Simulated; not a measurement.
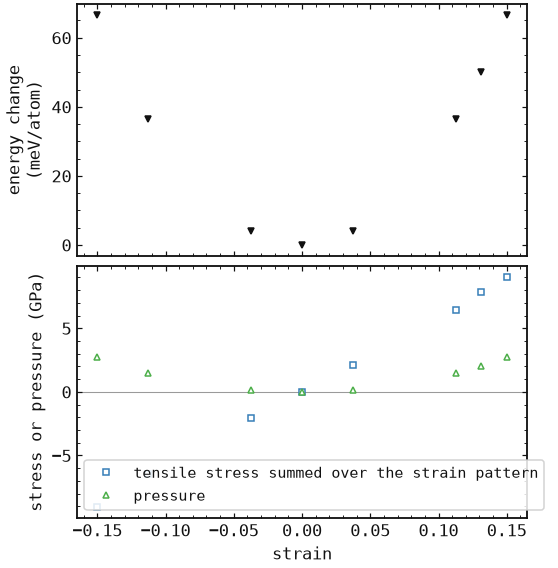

The plot gives the computed energy change, tensile stress summed over the strain pattern and pressure against strain for Al, space group Im-3m (No. 229).

Starting cell:
```yaml
crystal:
  lattice:
    - [-1.59437, 1.59437, 1.59437]
    - [1.59437, -1.59437, 1.59437]
    - [1.59437, 1.59437, -1.59437]
  atoms:
    - { symbol: Al, position: [0.00000, 0.00000, 0.00000] }
```

Computed with an electronic-structure code: homogeneous strain of a crystal along one Voigt pattern with engineering shear, fractional coordinates fixed, by plane-wave density functional theory with PAW datasets, free energies less that of the undisturbed cell, pressure positive in compression; scalar-relativistic. Level: r2SCAN, no spin polarisation.

```json
{"setting": "wave cutoff", "value": "500 eV"}
{"setting": "k mesh", "value": "26×26×26"}
{"setting": "occupations", "value": "Gaussian"}
{"setting": "smearing width", "value": "0.15 eV"}
{"setting": "k shift", "value": "(0, 0, 0) (mesh steps)"}
{"setting": "start", "value": "relaxed"}
{"setting": "strain pattern", "value": "(0, 0, 0, 0, 0, 1) (xx yy zz yz xz xy with engineering shear)"}
```

The points at strain −0.1125, −0.0375, 0.075 and 0.15 follow from computed ones by symmetry.

The points at strain −0.0750, 0.0187, 0.0562, 0.0750 and 0.0937 are left out of the plot. What values does the calculation give there?

| strain | energy change (meV/atom) | tensile stress summed over the strain pattern (GPa) | pressure (GPa) |
| --- | --- | --- | --- |
| −0.0750 | 16.06 | −4.2 | 0.616 |
| 0.0187 | 1.04 | 1.1 | −0.016 |
| 0.0562 | 8.99 | 3.2 | 0.320 |
| 0.0750 | 16.06 | 4.2 | 0.616 |
| 0.0937 | 25.15 | 5.3 | 1.009 |

Cost: 9 of the runs behind this (r2SCAN single point) took 7.4 to 46 s of wall time each (median 32 s), on 1 to 2 threads of Arm Neoverse V1 or Intel Xeon at 2.5 GHz (Skylake/Cascade Lake). Launch command of the longest: `dft run input.yaml --threads 1 --pin off --max-ram 2560MiB --backend cpu --events-out ev --progress --plain --runs-dir out`. The hosts were shared with other jobs. The program was a development build.
